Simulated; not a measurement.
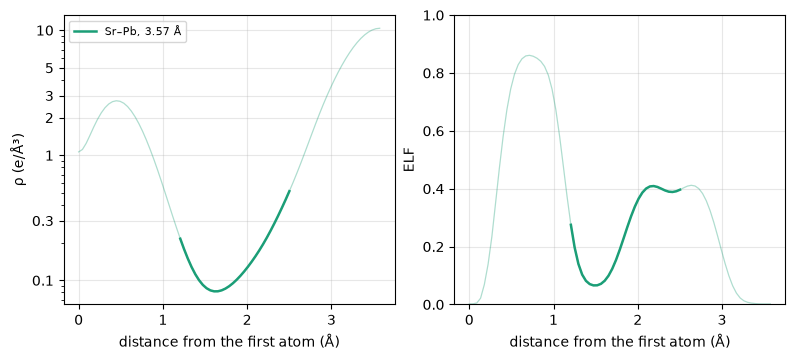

Figure. SrPb$_{3}$. Valence charge density (pseudo) and electron localisation function along straight lines between neighbouring atoms. Thin, pale parts lie inside the atomic spheres.

Space group Pm-3m; a structure from a database of computed crystals, not necessarily the ambient phase; a generated structure, not necessarily the stable one; computed pressure about −2 GPa in this cell.

All numbers below come from DFT PBEsol, scalar-relativistic, plane waves, PAW.

The density is the valence pseudo-density of a PAW calculation; it isn't the true density close to the nuclei.

The calculation's input:

```
crystal:
  lattice:
    - [5.0529326657, 0.0, 0.0]
    - [0.0, 5.0529326657, 0.0]
    - [0.0, 0.0, 5.0529326657]
  atoms:
    - { symbol: Sr, position: [0.0, 0.0, 0.0] }
    - { symbol: Pb, position: [0.5, 0.5, 0.0] }
    - { symbol: Pb, position: [0.5, 0.0, 0.5] }
    - { symbol: Pb, position: [0.0, 0.5, 0.5] }
basis:
  ecutwfc: 420
kpoints:
  mp_grid: { grid: [8, 8, 8] }
  band_path:
    path:
      - [[0.0, 0.0, 0.0], [0.0, 0.5, 0.0], [0.5, 0.5, 0.0], [0.0, 0.0, 0.0], [0.5, 0.5, 0.5], [0.0, 0.5, 0.0]]
      - [[0.5, 0.5, 0.5], [0.5, 0.5, 0.0]]
    npoints: 14
hamiltonian:
  xc: pbesol
scf:
  occupations: { method: gaussian, width: 0.1 }
  n_extra_bands: 10
output:
  forces: true
  stress: true
  eigenvalues: true
  populations: true
  dos: { projected: true, de: 0.02, nscf_kmesh: { grid: [10, 10, 10] } }
  bader: true
  write_density: true
  write_potential: true
  elf: true
  volumetric_format: npy
```

Run with:

```sh
dft run input.yaml --threads 1 --pin off --max-ram 2560MiB --backend cpu --events-out ev --progress --plain --runs-dir out
```

Below, planes, directions and counts refer to the conventional cell (a = 5.05 Å, b = 5.05 Å, c = 5.05 Å, α = 90.00°, β = 90.00°, γ = 90.00°).

### What can be read from the curves?

Sr–Pb (3.57 Å): ρ at the midpoint is about 0.09 e/Å³; the ELF is about 0.20 at the midpoint and 0.05 at its lowest between the atoms (no localised pair shows between them).

The PBEsol single point behind this (4 atoms in its input) took 46 s on one thread of Arm Neoverse V1, with a peak memory of 0.49 GiB. The host was shared with other jobs. The program was a development build.
